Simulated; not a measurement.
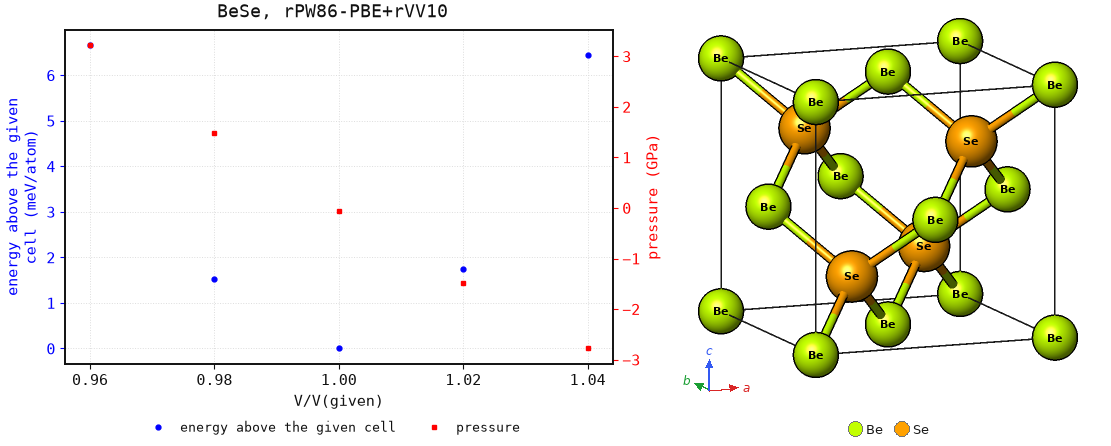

Caption: Energy above the given cell and pressure against V/V(given) for BeSe, space group F-43m (No. 216). The conventional cell is drawn beside the plot.

V(given) is 17.56 Å³/atom.

The energy above the given cell is 6.66 meV/atom at V/V(given) 0.96 and 6.45 meV/atom at 1.04; the lowest computed point is at V/V(given) 1.00 (0.00 meV/atom). The pressure falls from 3.22 GPa at V/V(given) 0.96 to −2.78 GPa at 1.04, and changes sign near 1.00. The bulk modulus is 74.8 GPa. The bulk modulus pressure slope is 3.87. The gap on the k mesh is 2.67 eV.

Calculation: plane-wave density functional theory, PAW datasets, Gaussian smearing 0.05 eV: equation of state, the given zero-pressure cell scaled in volume with shape and atoms relaxed (as far as symmetry leaves them free). Level: rPW86-PBE with rVV10, no spin polarisation. The state reached is without moments.

```json
{"setting": "exact exchange fraction", "value": "0"}
{"setting": "fraction rule", "value": "fixed"}
{"setting": "exchange screening", "value": "0 1/Å"}
{"setting": "wave cutoff", "value": "420 eV"}
{"setting": "k mesh", "value": "8×8×8"}
```

Cell as given: a = 3.676 Å, b = 3.676 Å, c = 3.676 Å, α = 60.00°, β = 60.00°, γ = 60.00°; 2 atoms.

Timing: 5 of the runs behind this (inputs of 2 atoms) took 0.56 to 0.75 s of wall time each (median 0.6 s), on 4 threads of Arm Neoverse V2. Launch command: `dft run input.yaml --threads 4 --pin off --max-ram 8192MiB --backend cpu --events-out ev --progress --plain --runs-dir out`. The hosts were shared with other jobs. The program was a development build.
